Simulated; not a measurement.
Geometry relaxation of ZrSe2 (part 3 of 3)

Continued. System: ZrSe2 (slab, 9 atoms in the cell). Method: DFT r2SCAN, scalar-relativistic, plane waves, PAW, no spin polarisation; cutoff 500 eV, 12×12×1 k-mesh, Gaussian smearing of 0.01 eV. The structure derives from an entry of the Crystallography Open Database.

Geometry of the input (Å; fractional positions):
```
3.7425  0.0000  0.0000
-1.8712  3.2411  0.0000
0.0000  0.0000  56.5381
Se 0.6667  0.3333  0.3648
Zr 0.0000  0.0000  0.3931
Se 0.3333  0.6667  0.4213
Se 0.6667  0.3333  0.4718
Zr 0.0000  0.0000  0.5000
Se 0.3333  0.6667  0.5282
Se 0.6667  0.3333  0.5787
Zr 0.0000  0.0000  0.6069
Se 0.3333  0.6667  0.6352
```

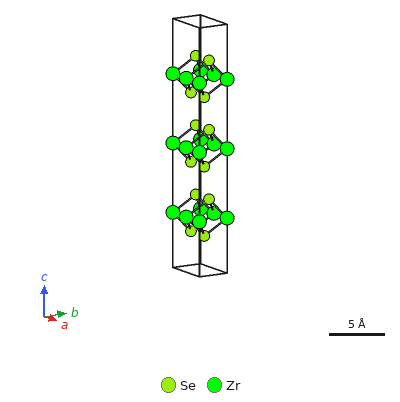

The geometry at step 4 of the log (ball-and-stick view of the 2 × 1 repeat of the cell, with the vacuum cut short, seen slightly off an axis).

Output, continued:
```
  k-point 0: bands = ["-57.1284", "-57.1277", "-57.1277", "-53.4814", "-53.4814", "-53.4812", "-53.4812", "-53.4784", "-53.4784", "-53.4784", "-53.4784", "-53.4741", "-53.4740", "-53.4734", "-53.4734", "-53.4731", "-53.4731", "-53.4712", "-53.4712", "-53.4704", "-53.4704", "-53.4704", "-53.4704", "-53.4508", "-53.4508", "-53.4508", "-53.4508", "-53.4433", "-53.4433", "-53.4433", "-53.4433", "-53.4417", "-53.4417", "-34.4535", "-34.4524", "-34.4524", "-34.3471", "-34.3471", "-34.3456", "-34.3456", "-34.3456", "-34.3456", "-19.4456", "-19.3747", "-19.3097", "-18.5114", "-18.4071", "-18.3239", "-10.3761", "-10.0711", "-9.7235", "-8.6581", "-8.6581", "-8.6429", "-8.6429", "-8.6344", "-8.6344", "-7.5863", "-6.9986", "-6.3880", "-6.0774", "-6.0774", "-6.0294", "-6.0294", "-5.9963", "-5.9963", "-4.5695", "-4.5695", "-4.5609", "-4.5609", "-4.5564", "-4.5564", "-3.9381", "-3.7740", "-3.6439", "-1.2402", "-1.2402", "-1.1337", "-1.1337", "-1.0444"]
  k-point 1: bands = ["-57.1278", "-57.1270", "-57.1270", "-53.4814", "-53.4812", "-53.4811", "-53.4811", "-53.4784", "-53.4784", "-53.4783", "-53.4783", "-53.4741", "-53.4739", "-53.4734", "-53.4733", "-53.4731", "-53.4731", "-53.4712", "-53.4712", "-53.4704", "-53.4704", "-53.4703", "-53.4703", "-53.4508", "-53.4508", "-53.4508", "-53.4508", "-53.4433", "-53.4433", "-53.4433", "-53.4433", "-53.4417", "-53.4417", "-34.4505", "-34.4494", "-34.4494", "-34.3596", "-34.3581", "-34.3581", "-34.3497", "-34.3483", "-34.3483", "-19.3822", "-19.3121", "-19.2477", "-18.5079", "-18.4072", "-18.3277", "-10.2868", "-9.9936", "-9.6519", "-8.8915", "-8.8087", "-8.7789", "-8.6271", "-8.6093", "-8.5983", "-7.3129", "-6.8596", "-6.6065", "-6.5649", "-6.5221", "-6.3121", "-6.2940", "-6.2597", "-6.2209", "-4.4911", "-4.4798", "-4.4749", "-4.3107", "-4.3001", "-4.2951", "-3.8259", "-3.6386", "-3.4731", "-1.5835 (-1.5835°)", "-1.5267 (-1.5267°)", "-1.4645", "-1.3105", "-1.1945"]
  k-point 2: bands = ["-57.1259", "-57.1251", "-57.1251", "-53.4814", "-53.4813", "-53.4811", "-53.4808", "-53.4784", "-53.4784", "-53.4782", "-53.4782", "-53.4740", "-53.4739", "-53.4733", "-53.4732", "-53.4731", "-53.4730", "-53.4711", "-53.4711", "-53.4704", "-53.4704", "-53.4703", "-53.4703", "-53.4507", "-53.4507", "-53.4506", "-53.4506", "-53.4433", "-53.4433", "-53.4432", "-53.4432", "-53.4416", "-53.4416", "-34.4423", "-34.4412", "-34.4412", "-34.3933", "-34.3918", "-34.3918", "-34.3569", "-34.3555", "-34.3555", "-19.2046", "-19.1374", "-19.0752", "-18.4969", "-18.4064", "-18.3371", "-10.0405", "-9.7993", "-9.4832", "-9.2568", "-9.0780", "-9.0069", "-8.5539", "-8.5295", "-8.5121", "-7.6284", "-7.5590", "-7.5482", "-6.9206", "-6.7177", "-6.6597", "-6.6145", "-6.6037", "-6.2755", "-4.5690", "-4.5566", "-4.5456", "-3.8394", "-3.8298", "-3.8267", "-3.5512", "-3.3612", "-3.1492", "-1.9987", "-1.9216", "-1.7989", "-1.4151", "-1.2889"]
  k-point 18: bands = ["-57.1168", "-57.1160", "-57.1160", "-53.4812", "-53.4812", "-53.4812", "-53.4787", "-53.4784", "-53.4784", "-53.4772", "-53.4772", "-53.4737", "-53.4737", "-53.4731", "-53.4729", "-53.4729", "-53.4729", "-53.4708", "-53.4708", "-53.4701", "-53.4701", "-53.4701", "-53.4701", "-53.4507", "-53.4507", "-53.4494", "-53.4494", "-53.4432", "-53.4432", "-53.4431", "-53.4431", "-53.4413", "-53.4413", "-34.4718", "-34.4718", "-34.4703", "-34.4703", "-34.4703", "-34.4703", "-34.4025", "-34.4014", "-34.4014", "-18.3033", "-18.3033", "-18.3019", "-18.3019", "-18.2767", "-18.2767", "-9.5533", "-9.5533", "-9.5464", "-9.4970", "-9.4970", "-9.4436", "-9.4369", "-9.4369", "-9.3448", "-8.1859", "-8.1859", "-8.1198", "-8.1049", "-8.1049", "-8.0302", "-8.0302", "-7.9495", "-7.8068", "-3.8385", "-3.8175", "-3.8030", "-3.3038", "-3.3038", "-3.1901", "-3.1901", "-3.0787", "-3.0787", "-1.4584", "-1.4584", "-1.2372", "-1.2372", "-0.9960"]
  ° read free of the cell's end (the report's vacuum.weakly_bound_levels)
--- Relaxed structure (6 steps of the walk, 6 accepted, 1 SCFs on fresh bases) ---
  F+E_penalty+E_count = -45467.99776263 eV   max|allowed force component| = 3.175e-4 eV/Å   (the final SCF, on the basis selected at the relaxed cell)
  cell:  # Å, volume = 710.7008 Å³
    - [3.8098457686323624, 0.0, 1.0934063680336226e-80]
    - [-1.9049228843161812, 3.2994232201362768, 6.670722293879833e-81]
    - [1.6518242209605702e-79, 2.117336749462703e-79, 56.5381204613]
  atoms:
    - { symbol: Se, position: [0.6666666666666665, 0.33333333333333326, 0.35891720651316344] }
    - { symbol: Zr, position: [-7.333441523347578e-18, -5.337018361350998e-34, 0.38652773455683315] }
    - { symbol: Se, position: [0.33333333333333326, 0.6666666666666665, 0.41414584647999714] }
    - { symbol: Se, position: [0.6666666666666665, 0.33333333333333326, 0.4723730248877462] }
    - { symbol: Zr, position: [-2.626798400595903e-34, 4.0715397808244744e-35, 0.4999999999999999] }
    - { symbol: Se, position: [0.33333333333333326, 0.6666666666666665, 0.5276269751122535] }
    - { symbol: Se, position: [0.6666666666666665, 0.33333333333333326, 0.5858541535200028] }
    - { symbol: Zr, position: [7.333441523347579e-18, 6.943625950541195e-34, 0.6134722654431666] }
    - { symbol: Se, position: [0.33333333333333326, 0.6666666666666665, 0.6410827934868364] }
```

Trajectory as extended XYZ (Å, eV, eV/Å), 7 frames, from step=1 to step=7:
```
9
Lattice="3.7425 0.0000 0.0000 -1.8712 3.2411 0.0000 0.0000 0.0000 56.5381" Properties=species:S:1:pos:R:3:forces:R:3 step=1 energy=-45467.85896
Se    1.8712    1.0804   20.6244    0.0000   0.0000   0.0870
Zr    0.0000    0.0000   22.2244    0.0000   0.0000  -0.0846
Se    0.0000    2.1607   23.8198    0.0000   0.0000  -0.2200
Se    1.8712    1.0804   26.6738    0.0000   0.0000   0.2018
Zr    0.0000    0.0000   28.2691    0.0000   0.0000   0.0000
Se    0.0000    2.1607   29.8643    0.0000   0.0000  -0.2018
Se    1.8712    1.0804   32.7183    0.0000   0.0000   0.2200
Zr    0.0000    0.0000   34.3138    0.0000   0.0000   0.0846
Se    0.0000    2.1607   35.9137    0.0000   0.0000  -0.0870
9
Lattice="3.8464 0.0000 0.0000 -1.9232 3.3311 0.0000 0.0000 0.0000 56.5381" Properties=species:S:1:pos:R:3:forces:R:3 step=2 energy=-45467.90853
Se    1.9232    1.1104   20.6130    0.0000   0.0000  -0.3904
Zr    0.0000    0.0000   22.1196    0.0000   0.0000  -0.0241
Se    0.0000    2.2207   23.6253    0.0000   0.0000   0.3613
Se    1.9232    1.1104   26.7784    0.0000   0.0000  -0.5223
Zr    0.0000    0.0000   28.2691    0.0000   0.0000   0.0000
Se    0.0000    2.2207   29.7597    0.0000   0.0000   0.5223
Se    1.9232    1.1104   32.9128    0.0000   0.0000  -0.3613
Zr    0.0000    0.0000   34.4185    0.0000   0.0000   0.0241
Se    0.0000    2.2207   35.9251    0.0000   0.0000   0.3904
9
Lattice="3.8145 0.0000 0.0000 -1.9073 3.3035 0.0000 0.0000 0.0000 56.5381" Properties=species:S:1:pos:R:3:forces:R:3 step=3 energy=-45467.99202
Se    1.9073    1.1012   20.4190    0.0000   0.0000  -0.0068
Zr    0.0000    0.0000   21.9777    0.0000   0.0000  -0.0231
Se    0.0000    2.2023   23.5347    0.0000   0.0000  -0.0037
Se    1.9073    1.1012   26.7145    0.0000   0.0000  -0.0306
Zr    0.0000    0.0000   28.2691    0.0000   0.0000   0.0000
Se    0.0000    2.2023   29.8236    0.0000   0.0000   0.0306
Se    1.9073    1.1012   33.0034    0.0000   0.0000   0.0037
Zr    0.0000    0.0000   34.5605    0.0000   0.0000   0.0231
Se    0.0000    2.2023   36.1191    0.0000   0.0000   0.0068
9
Lattice="3.8086 0.0000 0.0000 -1.9043 3.2984 0.0000 0.0000 0.0000 56.5381" Properties=species:S:1:pos:R:3:forces:R:3 step=4 energy=-45467.99591
Se    1.9043    1.0995   20.3307    0.0000   0.0000   0.0094
Zr    0.0000    0.0000   21.8934    0.0000   0.0000  -0.0104
Se    0.0000    2.1989   23.4555    0.0000   0.0000  -0.0093
Se    1.9043    1.0995   26.7070    0.0000   0.0000   0.0030
Zr    0.0000    0.0000   28.2691    0.0000   0.0000   0.0000
Se    0.0000    2.1989   29.8311    0.0000   0.0000  -0.0030
Se    1.9043    1.0995   33.0827    0.0000   0.0000   0.0093
Zr    0.0000    0.0000   34.6447    0.0000   0.0000   0.0104
Se    0.0000    2.1989   36.2074    0.0000   0.0000  -0.0094
9
Lattice="3.8093 0.0000 0.0000 -1.9047 3.2990 0.0000 0.0000 0.0000 56.5381" Properties=species:S:1:pos:R:3:forces:R:3 step=5 energy=-45467.99632
Se    1.9047    1.0997   20.3012    0.0000   0.0000   0.0011
Zr    0.0000    0.0000   21.8627    0.0000   0.0000  -0.0028
Se    0.0000    2.1993   23.4243    0.0000   0.0000  -0.0007
Se    1.9047    1.0997   26.7069    0.0000   0.0000   0.0019
Zr    0.0000    0.0000   28.2691    0.0000   0.0000   0.0000
Se    0.0000    2.1993   29.8313    0.0000   0.0000  -0.0019
Se    1.9047    1.0997   33.1139    0.0000   0.0000   0.0007
Zr    0.0000    0.0000   34.6755    0.0000   0.0000   0.0028
Se    0.0000    2.1993   36.2369    0.0000   0.0000  -0.0011
9
Lattice="3.8098 0.0000 0.0000 -1.9049 3.2994 0.0000 0.0000 0.0000 56.5381" Properties=species:S:1:pos:R:3:forces:R:3 step=6 energy=-45467.99633
Se    1.9049    1.0998   20.2925    0.0000   0.0000  -0.0002
Zr    0.0000    0.0000   21.8536    0.0000   0.0000  -0.0002
Se    0.0000    2.1996   23.4150    0.0000   0.0000   0.0003
Se    1.9049    1.0998   26.7071    0.0000   0.0000   0.0003
Zr    0.0000    0.0000   28.2691    0.0000   0.0000   0.0000
Se    0.0000    2.1996   29.8310    0.0000   0.0000  -0.0003
Se    1.9049    1.0998   33.1231    0.0000   0.0000  -0.0003
Zr    0.0000    0.0000   34.6846    0.0000   0.0000   0.0002
Se    0.0000    2.1996   36.2456    0.0000   0.0000   0.0002
9
Lattice="3.8098 0.0000 0.0000 -1.9049 3.2994 0.0000 0.0000 0.0000 56.5381" Properties=species:S:1:pos:R:3:forces:R:3 step=7 energy=-45467.99776
Se    1.9049    1.0998   20.2925    0.0000   0.0000  -0.0002
Zr    0.0000    0.0000   21.8536    0.0000   0.0000  -0.0002
Se    0.0000    2.1996   23.4150    0.0000   0.0000   0.0003
Se    1.9049    1.0998   26.7071    0.0000   0.0000   0.0003
Zr    0.0000    0.0000   28.2691    0.0000   0.0000   0.0000
Se    0.0000    2.1996   29.8310    0.0000   0.0000  -0.0003
Se    1.9049    1.0998   33.1231    0.0000   0.0000  -0.0003
Zr    0.0000    0.0000   34.6846    0.0000   0.0000   0.0002
Se    0.0000    2.1996   36.2456    0.0000   0.0000   0.0002
```

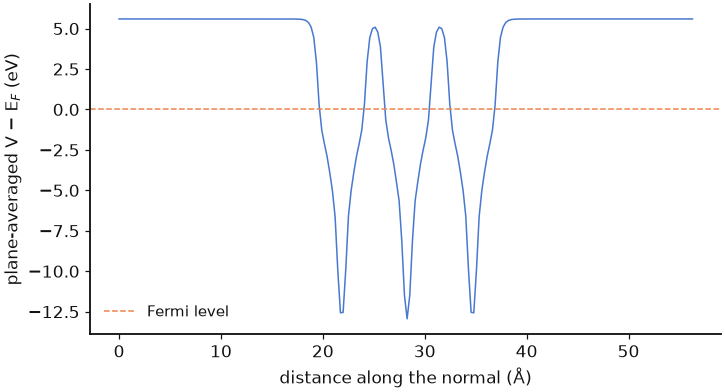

Plane average of the electrostatic potential energy of an electron across the cell, from the Fermi level. The vacuum level lies 5.59 eV above the Fermi level.

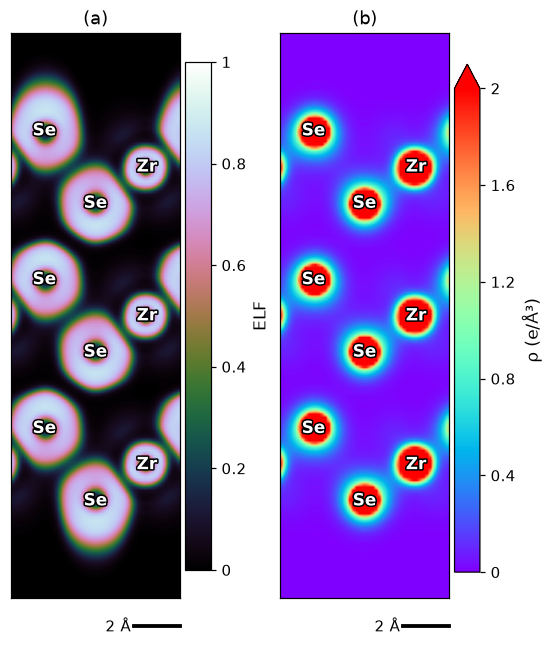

(a) electron localisation function; (b) valence pseudo-density on the (110) plane of the calculation cell, a cut from vacuum to vacuum. Zr–Se (2.70 Å): ρ is about 0.4 e/Å³ halfway; the ELF is about 0.45 at the midpoint. The density dies away to nearly zero in the vacuum. The strong features right at Zr lie inside the PAW spheres (semicore, d or f shells) and say nothing about bonding. The plotted fields are those of the smooth pseudo-waves, so they aren't physical inside the PAW spheres.

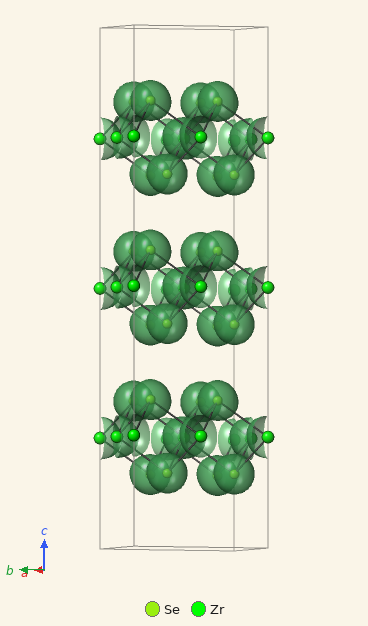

Isosurface of the valence pseudo-density at 0.8 e/Å³ (green), seen at an oblique angle. Sticks mark near contacts. At this value the density breaks into separate islands; it holds about 70 % of the electrons treated as valence (semicore included). It is pinched off along the Zr–Se (2.70 Å) contacts. On the grid the lowest density along these lines, outside the cores, is 0.39 e/Å³ (Zr–Se, 2.70 Å).

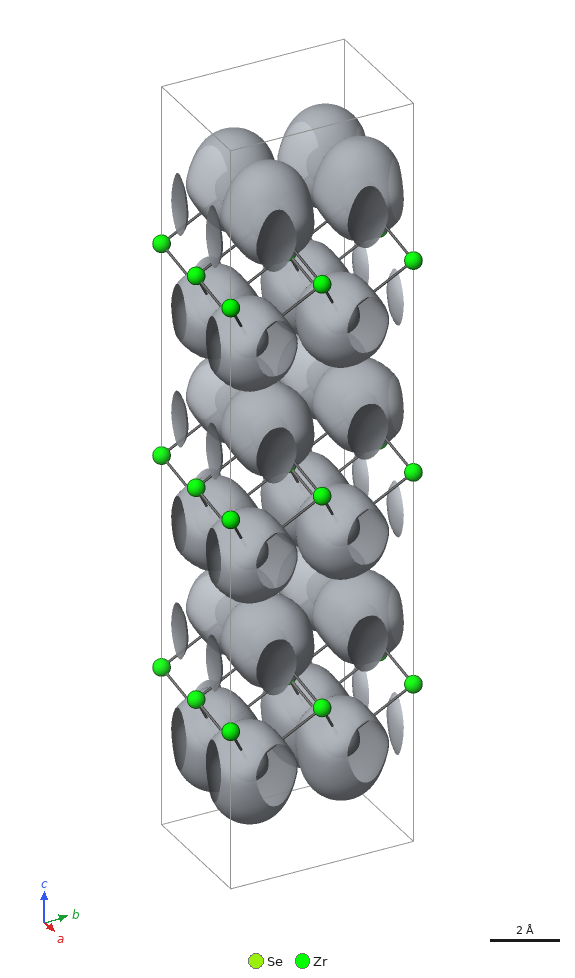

Isosurface of the ELF at 0.65 (grey), seen slightly off an axis. Core shells and regions of very low density are left out. Sticks mark near contacts. Counts are for one cell; the picture repeats the cell along the surface. Along the contacts the grid gives the following. Zr–Se (2.70 Å): the ELF is about 0.45 at the midpoint.

The r2SCAN cell relaxation behind this (9 atoms in its input) needed 5.7 min on 4 threads of Arm Neoverse V1, with a peak memory of 3.7 GiB. Command: `dft run input.yaml --threads 4 --pin off --max-ram 10240MiB --backend cpu --events-out ev --progress --plain --runs-dir out`. The host was shared, so the time is rough. The program was a development build.
